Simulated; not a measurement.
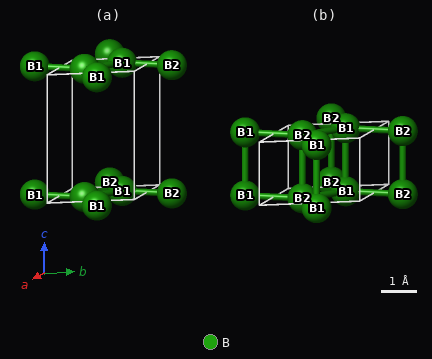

The structure of solid B (a generated structure, set up in P6/mmm) (coarse preliminary run) before (left) and after (right) a relaxation, at one scale.

The picture is a ball-and-stick view of the cell of the calculation, seen slightly off an axis.

Case: C → B on all its sites, cell and atoms relaxed.

These are results of DFT PBE+D3(BJ), scalar-relativistic, plane waves, PAW, not measurements. Settings: plane-wave cutoff 420 eV; k-point mesh 12 × 12 × 6; occupations gaussian; smearing width 0.1 eV; no spin polarisation; cell and atoms relaxed; force threshold 0.05 eV/Å; at most 60 steps.

**Summarise the run.**

The atoms keep their places relative to the cell (all moves are under 0.005 Å). The drawn cell changes as follows: a = b 2.620 → 3.011 Å (+14.9 %), c 3.792 → 1.866 Å (−50.8 %); the volume changes by −35.0 %. Near-neighbour distances that change, for instance: B1–B1 3.792 → 1.866 Å, B1–B2 1.512 → 1.739 Å. The space group stays P6/mmm (No. 191). Over 15 accepted moves (18 points after the start) the energy falls by 2.149 eV per cell of the calculation. All forces vanish by symmetry, so only the cell relaxes. The pressure goes from 44.38 to −0.01 GPa. The line search rejected the trial step at point 16 of the run, counted from 0. At 2 points the geometry stayed and the basis and grid were re-selected for the new cell (energy shift of 20.7 meV per cell of the calculation at most each time). The run took 17 s on 1 thread of Arm Neoverse V2, with other jobs on the host, peak memory 0.27 GiB.
